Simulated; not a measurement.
Read the following structure.

```
Co Si
1.0
     4.97647    0.00000    0.00000
    -2.48824    4.30975    0.00000
     0.00000    0.00000    3.97279
Co Si
6 2
Direct
  0.16747 0.33494 0.75000
  0.66506 0.83253 0.75000
  0.16747 0.83253 0.75000
  0.83253 0.66506 0.25000
  0.33494 0.16747 0.25000
  0.83253 0.16747 0.25000
  0.66667 0.33333 0.75000
  0.33333 0.66667 0.25000
```

Say what kind of structure these coordinates give.

The solid is Co3Si. It belongs to space group P6_3/mmc (No. 194) and has a primitive hexagonal lattice. Cell content 6 Co, 2 Si; Z = 2. The coordination shell of Co holds eight Co and four Si in an anticuboctahedral arrangement (2.46 to 2.50 Å to Co, 2.45 to 2.49 Å to Si). About every Si there are twelve Co in an anticuboctahedral arrangement at 2.45 to 2.49 Å. The bonds build a three-dimensional framework.

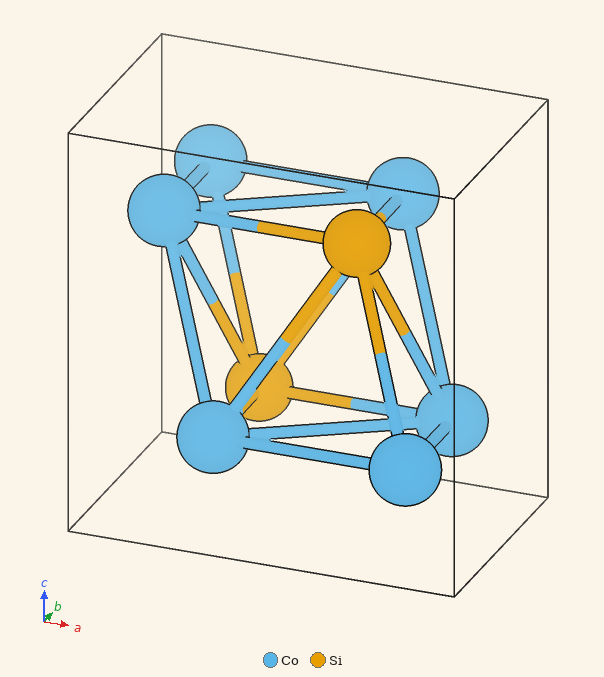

Ball-and-stick drawing of the structure, looking slightly off an axis. One conventional unit cell is framed, with atoms on its boundary repeated.

The initial geometry was a structure listed in the Materials Project. Earlier steps of the study may have refined or changed the cell and positions. It was run through an electronic-structure code as a DFT input.

Time and hardware: the PBE single point behind this (8 atoms in its input) took 12 s of wall time on one thread of Intel Xeon 6975P-C (Granite Rapids), with a peak memory of 0.53 GiB. Command: `dft run input.yaml --threads 1 --pin off --max-ram 2560MiB --backend cpu --events-out ev --progress --plain --runs-dir out`. The host was shared with other jobs. The program was a development build.
